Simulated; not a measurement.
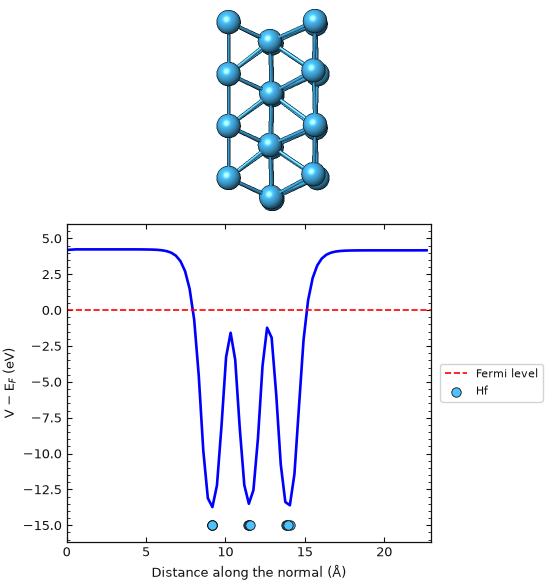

Describe the figure.

Plane-averaged electrostatic potential energy of an electron across the slab; circles at the bottom mark the heights of the atoms. The structure is drawn too. System: a (110) slab cut from Hf (Im-3m), 12 atoms in the cell, the slab at its places in the relaxed adsorbed structure. Method: DFT PBE+D3(BJ), scalar-relativistic, plane waves, PAW, no spin polarisation, 3×3×1 k mesh.

The work function is 4.17 eV at the right face and 4.24 eV at the left. The vacuum levels differ by 0.07 eV, so the slab carries a dipole along its normal. The outermost atoms are 4.9 Å apart, which leaves 18.1 Å of vacuum in a cell 23.0 Å high.

The atoms aren't at rest in this cell (largest force 0.5 eV/Å), so the relaxed material can differ. Spin-orbit coupling is left out, which matters for Hf.

Cost: the PBE+D3(BJ) single point behind this (12 atoms in its input) took 16 s on 4 threads of Intel Xeon Platinum 8488C (Sapphire Rapids), with a peak memory of 2.8 GiB. The host was shared with other jobs. The program was a development build.
